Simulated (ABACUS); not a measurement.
# Energy of SnP along an even scaling of the cell

System: SnP (Fm-3m, 2 atoms in the cell).
Method: Kohn-Sham DFT of a periodic cell, PBE, PseudoDojo NC SR 0.4.1 PBE standard, no spin polarisation (ABACUS 3.10.1).

The 7 runs differ only in the geometry, by an even scaling of the cell at fixed fractional positions. The structure derives from a Materials Project entry.

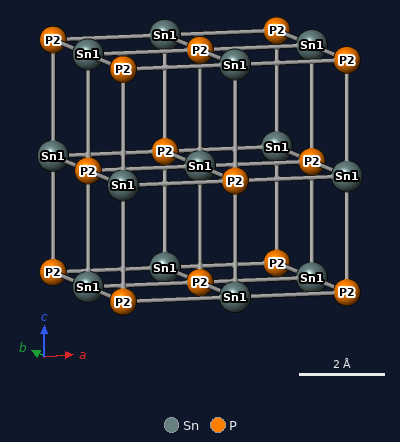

Figure 1. The structure of run 4 (ball-and-stick view of the cell 4 times as large as that of the calculation, set on its symmetry axes, seen slightly off an axis; atoms are numbered from 1 in the order of the input).

**Input of run 4**
```
INPUT_PARAMETERS
suffix              SnP
calculation         scf
basis_type          lcao
pseudo_dir          ./
orbital_dir         ./
symmetry            1
dft_functional      pbe
ecutwfc             100
pseudo_rcut         10
nspin               1
nbands              14
ks_solver           genelpa
smearing_method     fd
smearing_sigma      0.00367493
scf_thr             1e-07
scf_nmax            100
mixing_type         broyden
mixing_beta         0.7
cal_force           1
cal_stress          1
out_mul             1
```

**File STRU of run 4**
```
ATOMIC_SPECIES
Sn 118.7100 Sn.upf
P 30.9738 P.upf

NUMERICAL_ORBITAL
Sn_confined-atom_8au_2s2p2d.orb
P_confined-atom_7au_2s2p1d.orb

LATTICE_CONSTANT
1.8897261246

LATTICE_VECTORS
0.0000000000 2.7793363473 2.7793363473
2.7793363473 0.0000000000 2.7793363473
2.7793363473 2.7793363473 0.0000000000

ATOMIC_POSITIONS
Direct

Sn
0.0
1
0.5000000000 0.5000000000 0.5000000000 1 1 1

P
0.0
1
0.0000000000 0.0000000000 0.0000000000 1 1 1
```

**File KPT of run 4**
```
K_POINTS
0
Gamma
8 8 8 0 0 0
```

Command:
```bash
OMP_NUM_THREADS=1 mpirun -np 4 abacus > log
```

Run 5 differs from it as follows:
```diff
-0.0000000000 2.7793363473 2.7793363473
-2.7793363473 0.0000000000 2.7793363473
-2.7793363473 2.7793363473 0.0000000000
+0.0000000000 2.7977430847 2.7977430847
+2.7977430847 0.0000000000 2.7977430847
+2.7977430847 2.7977430847 0.0000000000
```

**Results, with one run withheld**

| run | volume per atom (Å³) | free energy per atom, from the lowest run given (meV) | pressure (GPa) |
| --- | --- | --- | --- |
| 1 | 20.181 | 49.49 | 8.61 |
| 2 | 20.611 | 29.50 | 6.36 |
| 3 | 21.040 | 15.21 | 4.37 |
| 4 | 21.470 | 5.88 | 2.60 |
| 5 | 21.899 | ? | ? |
| 6 | 22.328 | 0.00 | −0.29 |
| 7 | 22.758 | 2.42 | −1.51 |

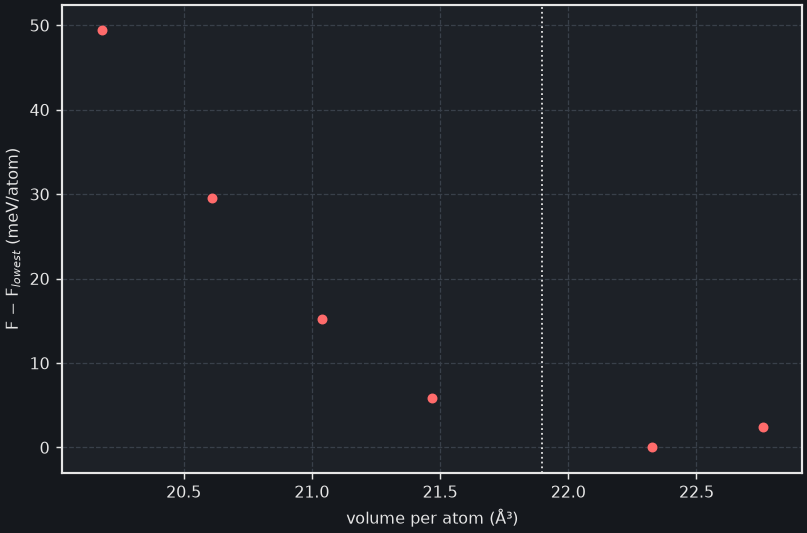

Figure 2. Free energy per atom of the runs given; the dotted line marks run 5.

Estimate the energy of run 5 from the others.

A cubic polynomial in V^(−2/3) (the Birch–Murnaghan form), fitted to the 6 runs given, misses them by at most 0.01 meV per atom. With x = V^(−2/3) − 0.12987 Å⁻², it reads F = 7.7034 + 4644.4 x + 7.0473e+05 x² + 3.917e+06 x³ (meV per atom). At run 5 it gives 1.00 meV per atom, and the run itself gives 1.07. The slope of the fit gives a pressure −dF/dV of 1.07 GPa there, and the run prints 1.07 GPa. The fit has its minimum at 22.232 Å³ per atom, where V d²F/dV² gives 68.1 GPa: the bulk modulus at this level, since symmetry fixes the shape and the positions.

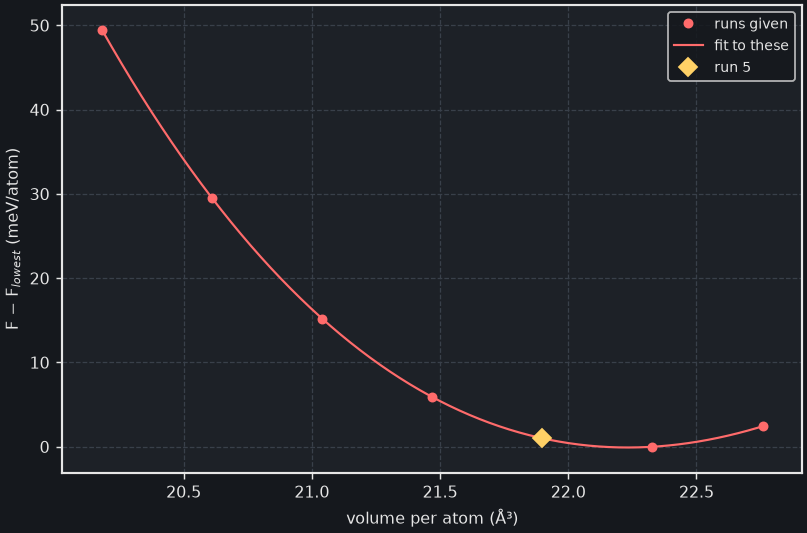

Figure 3. The fit and the withheld run.

**Some lines of the output (run 5)**
```
[...]
                             Volume (A^3) = 43.7979
 E_Fermi        0.7451977652         10.1389357433
 E_Fermi        0.7493502255         10.1954328648
 E_Fermi        0.7484478708         10.1831556983
 E_Fermi        0.7486427637         10.1858073527
 E_Fermi        0.7487777286         10.1876436438
 E_Fermi        0.7488062778         10.1880320762
 E_Fermi        0.7488119913         10.1881098123
 E_KS(sigma->0) -171.4511575019      -2332.7126707214
 E_Fermi        0.7488119343         10.1881090364
 final etot is -2332.7170576 eV
 EFERMI = 10.188109036 eV
 TOTAL-PRESSURE: 10.654545 KBAR
 !FINAL_ETOT_IS -2332.7170576205153338 eV
```

Notes: Points of doubt noted for this run: home made orbitals.

Wall time of the runs with 2 atoms in the input: PBE single point, 3.6 s; PBE equation of state (6 runs), 3.4 to 4.5 s each. They ran on 4 MPI ranks of AMD EPYC 7B13 (Zen 3). This isn't a like-for-like benchmark. The hosts were shared, so the times are rough.
